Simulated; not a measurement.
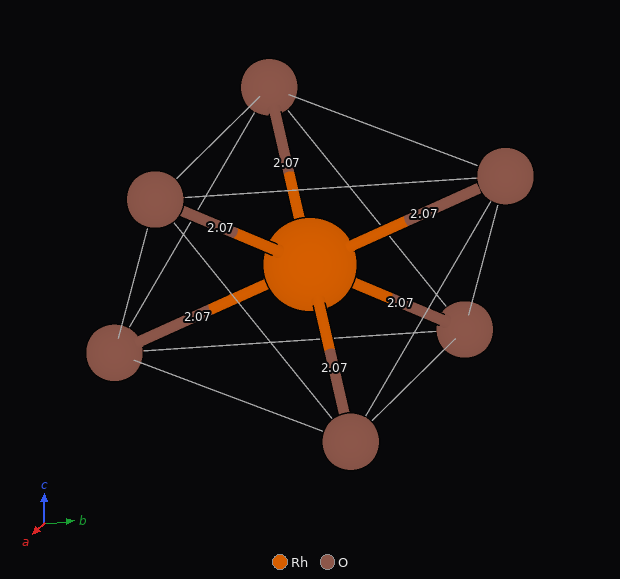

Coordination of Rh in AgRhO2 (R-3m); bond lengths in Å. Continuous shape measures are computed against ideal polyhedra (0 is ideal; above about 3 the distortion is strong). The structure is the input geometry of an electronic-structure calculation and need not be at equilibrium.

Name the coordination polyhedron and say how regular it is.

RhO6: a clearly distorted octahedron (coordination number 6, S = 1.00; next best trigonal prism, S = 16.6).

Does the central atom sit at the centroid of its ligands?

Yes, to within 0.01 Å; the site symmetry is -3m.

Timing: the PBE cell relaxation behind this (4 atoms in its input) was stopped at its time limit after 3.1 min of wall time on one thread (processor not recorded). The program was a development build.
